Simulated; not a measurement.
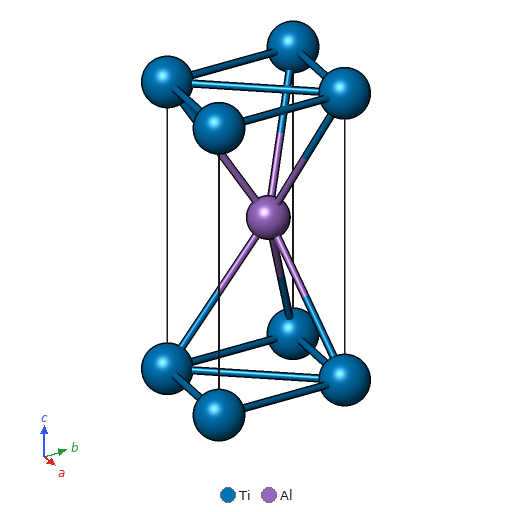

System: TiAl, space group P-6m2 (No. 187). The picture shows the cell.

Starting cell:
```yaml
crystal:
  lattice:
    - [2.86726, 0.00000, 0.00000]
    - [-1.43363, 2.48312, 0.00000]
    - [0.00000, 0.00000, 4.67808]
  atoms:
    - { symbol: Ti, position: [0.00000, 0.00000, 0.00000] }
    - { symbol: Al, position: [0.33333, 0.66667, 0.50000] }
```

Method: one atom of a crystal moved over a plane, all else fixed, by plane-wave density functional theory with PAW datasets, free energies less that of the undisturbed cell. Level: PBEsol, no spin polarisation.

```tsv
setting	value
wave cutoff	420 eV
k mesh	18×18×10
occupations	Gaussian
smearing width	0.15 eV
k shift	(0, 0, 0) (mesh steps)
start	as given
moved atom	1
direction 1	(1, 0, 0) (Cartesian unit vector)
direction 2	(0, 1, 0) (Cartesian unit vector)
```

What does the calculation give for the map of the energy change over displacement d2 and displacement d1? The grid: displacement d2 −0.2, −0.1, 0, 0.1, 0.2 Å; displacement d1 −0.2, −0.1, 0, 0.1, 0.2 Å.

At the origin the energy is lower than all eight neighbouring grid points, so a minimum lies at or close to the given structure. The energy change is least, 0.0000 eV/cell, at displacement d2 of 0 Å and displacement d1 of 0 Å, and largest, 0.0888 eV/cell, at displacement d2 of −0.2 Å and displacement d1 of −0.2 Å (and at equivalent points).

Energy change (eV/cell); rows displacement d1 (Å), columns displacement d2 (Å):
```json
{"": "-0.2", "-0.2": "0.0888", "-0.1": "0.0568", "0": "0.0386", "0.1": "0.0395", "0.2": "0.0639"}
{"": "-0.1", "-0.2": "0.0466", "-0.1": "0.0210", "0": "0.0097", "0.1": "0.0178", "0.2": "0.0497"}
{"": "0", "-0.2": "0.0323", "-0.1": "0.0089", "0": "0.0000", "0.1": "0.0106", "0.2": "0.0450"}
{"": "0.1", "-0.2": "0.0466", "-0.1": "0.0210", "0": "0.0097", "0.1": "0.0178", "0.2": "0.0497"}
{"": "0.2", "-0.2": "0.0888", "-0.1": "0.0568", "0": "0.0386", "0.1": "0.0395", "0.2": "0.0639"}
```

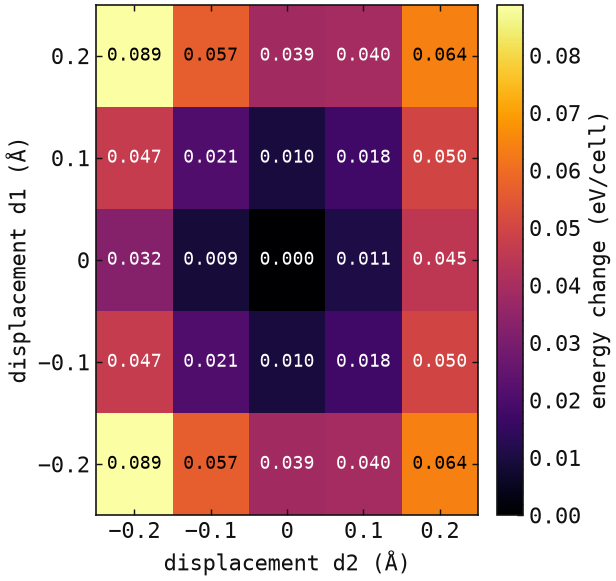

Note: reference crystal is not relaxed.

Time and hardware: 15 of the runs behind this (PBEsol single point; inputs of 2 atoms) took 12 to 37 s of wall time each (median 23 s), on one thread of AMD EPYC 7R43 (Zen 3) or Intel Xeon at 2.5 GHz (Skylake/Cascade Lake). Launch command: `dft run input.yaml --threads 1 --pin off --max-ram 2560MiB --backend cpu --events-out ev --progress --plain --runs-dir out`. The hosts were shared with other jobs. The program was a development build.
